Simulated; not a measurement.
NbRu₃

```
Ru Nb
1.0
     3.72971    0.00000    0.00000
     0.00000    3.72971    0.00000
     0.00000    0.00000    3.88511
Ru Nb
3 1
Direct
  0.50000 0.00000 0.50000
  0.50000 0.50000 0.00000
  0.00000 0.50000 0.50000
  0.00000 0.00000 0.00000
```

Space group P4/mmm; a cell that goes back to a database of computed crystals (as listed there, or changed since), not necessarily the ambient phase; computed pressure about 19 GPa in this cell.

Method: Kohn-Sham DFT of a periodic cell, PBEsol, built-in PAW.

Question: What will maps of the valence pseudo-density and electron localisation function show?

Answer: Nb–Ru (2.69 Å): ρ is about 0.39 e/Å³ halfway; the ELF is about 0.30 at the midpoint: no localised pair shows between them.

Question: Metal or insulator at this level of theory?

Answer: It is metallic or semimetallic at this level of theory: no gap opens.

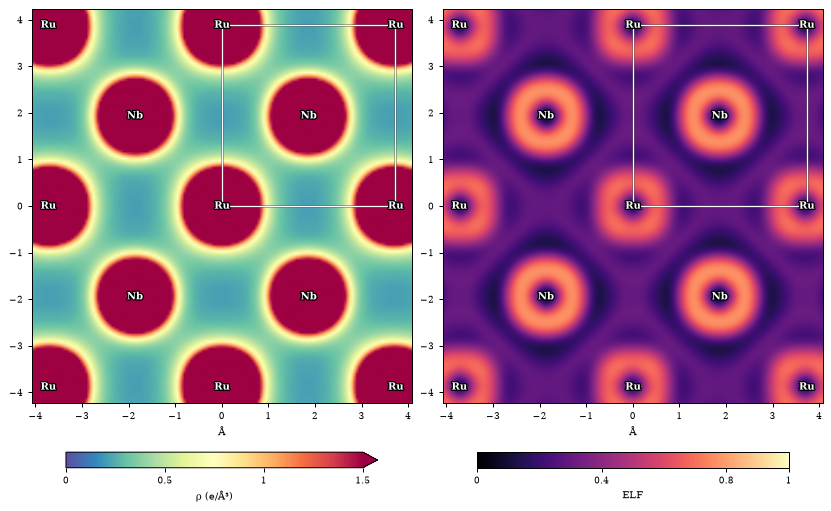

Computed valence pseudo-density and electron localisation function on the (010) plane of the conventional cell, in this order. 

The density is the valence pseudo-density of a PAW calculation; it isn't the true density close to the nuclei.

Timing: the PBEsol single point behind this (4 atoms in its input) took 3.4 s (wall time) on 2 threads of Arm Neoverse V1, with a peak memory of 0.37 GiB. The command was `dft run input.yaml --threads 2 --pin off --max-ram 5632MiB --backend cpu --events-out ev --progress --plain --runs-dir out`. The host was shared, and the program was a development build.
